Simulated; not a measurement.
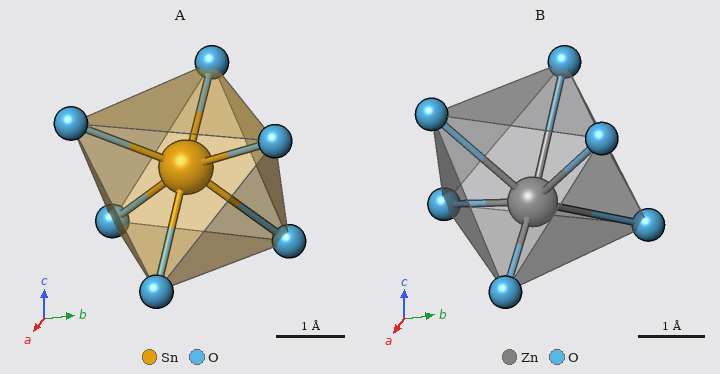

Coordination polyhedra in ZnSnO3 (R3c). The shape measure S (0 to 100) is the computed least-squares distance from an ideal polyhedron; S = 0 means ideal. Origin: the geometry relaxed with the program, DFT LDA, scalar-relativistic, plane waves, PAW.

Name each polyhedron.

A. SnO6: a slightly distorted octahedron (coordination number 6, S = 0.53; next best trigonal prism, S = 15.7); mean bond 2.06 Å.
B. ZnO6: a clearly distorted octahedron (coordination number 6, S = 1.42; next best trigonal prism, S = 16.0); mean bond 2.13 Å.
